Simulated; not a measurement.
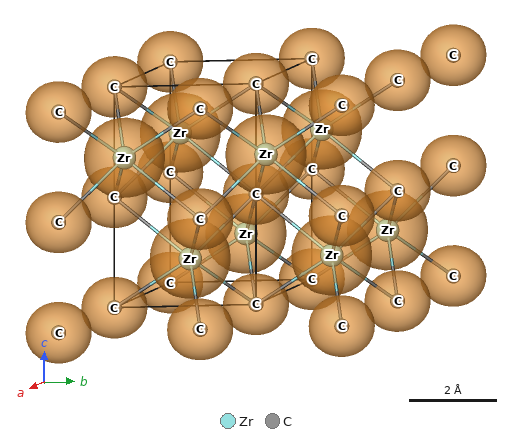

ZrC. Isosurface of the valence electron density at 0.8 e/Å³ (orange), seen slightly off an axis. Sticks mark near contacts.

Space group P6₃/mmc; a cell that goes back to a database of computed crystals (as listed there, or changed since), not necessarily the ambient phase; computed pressure about 10 GPa in this cell.

Level of theory: Kohn-Sham DFT of a periodic cell, PBEsol, built-in PAW.

Input

```
crystal:
  lattice:
    - [3.3914762718, 0.0, 0.0]
    - [-1.6957381359, 2.9371046077, 0.0]
    - [0.0, 0.0, 5.290053]
  atoms:
    - { symbol: Zr, position: [0.6666666667, 0.3333333333, 0.75] }
    - { symbol: Zr, position: [0.3333333333, 0.6666666667, 0.25] }
    - { symbol: C, position: [0.0, 0.0, 0.5] }
    - { symbol: C, position: [0.0, 0.0, 0.0] }
hamiltonian:
  xc: pbesol
  pseudopotentials: { kind: paw }
kpoints:
  mp_grid: { grid: [9, 9, 5] }
scf:
  occupations: { method: fermi_dirac, width: 0.05 }
output:
  forces: true
  stress: true
  eigenvalues: true
  write_density: true
  write_potential: true
  elf: true
  volumetric_format: npy
relax:
  f_tol: 0.01
  max_steps: 40
  cell: { stress_tol: 0.05, p_target: 10.0 }
```

Command:

```sh
dft run input.yaml --threads 2 --pin off --max-ram 5632MiB --backend cpu --events-out ev --progress --plain --runs-dir out
```

Below, planes, directions and counts refer to the conventional cell (a = 3.30 Å, b = 3.30 Å, c = 5.20 Å, α = 90.00°, β = 90.00°, γ = 120.00°).

The fields are those of the run's last geometry, not of the input's.

### How is the density connected at this value?

At this value the density breaks into separate islands; it holds about 60 % of the electrons treated as valence (semicore included). It bridges none of the near contacts. It is pinched off along the sampled Zr–C (2.30 Å) contacts. On the grid the lowest density along these lines, outside the cores, is 0.47 e/Å³ (Zr–C, 2.30 Å).

The PBEsol cell relaxation behind this (4 atoms in its input) took 42 s of wall time on 2 threads of Intel Xeon at 2.5 GHz (Skylake/Cascade Lake), with a peak memory of 0.39 GiB. The host was shared with other jobs. The program was a development build.
